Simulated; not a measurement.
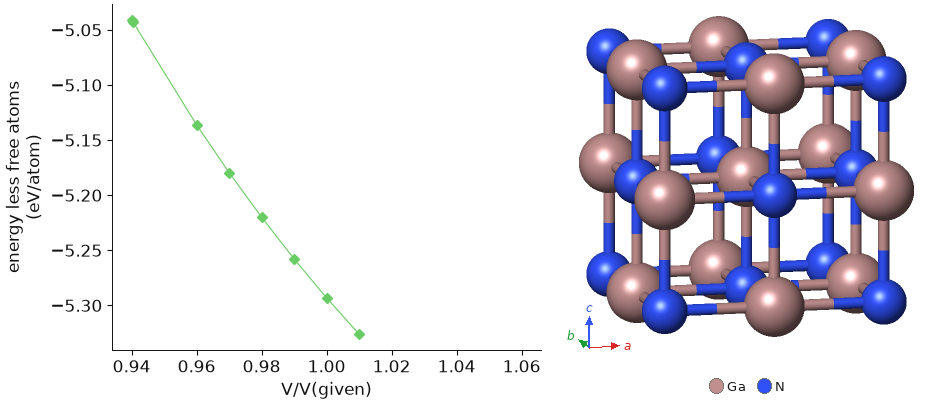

The plot gives the computed energy less free atoms against V/V(given) for GaN, space group Fm-3m (No. 225). The conventional cell is drawn beside the plot.

Cell as given: a = 2.818 Å, b = 2.818 Å, c = 2.818 Å, α = 60.00°, β = 60.00°, γ = 60.00°; 2 atoms.

How it was computed, with an electronic-structure code: periodic Kohn-Sham DFT of a crystal at fixed atoms, scaled to the stated factor times the given cell, energy less spherical unpolarised free atoms. Level: PBE.

method all-electron LAPW; relativity scalar; k mesh 13×13×13; occupations Fermi–Dirac; smearing width 0.02 eV; basis error target 1 (meV/atom); nucleus Gaussian.

V(given) is 7.91 Å³/atom.

The points at V/V(given) 1.0200, 1.0300, 1.0400 and 1.0600 are left out of the plot. What values does the calculation give there?

| V/V(given) | energy less free atoms (eV/atom) |
| --- | --- |
| 1.0200 | −5.3567 |
| 1.0300 | −5.3852 |
| 1.0400 | −5.4115 |
| 1.0600 | −5.4582 |

Note: cell far from its zero-pressure volume; the volumes run don't bracket the minimum of the energy, so any equilibrium value is extrapolated.

Run times: 12 timed runs behind this (inputs of 2 atoms) took 15 to 33 s of wall time each (median 23 s), on one thread of Intel Xeon Platinum 8175M (Skylake/Cascade Lake). Launch command: `dft run input.yaml --threads 1 --pin off --max-ram 3072MiB --backend cpu --events-out ev --progress --plain --runs-dir out`. The hosts were shared, and the program was a development build.
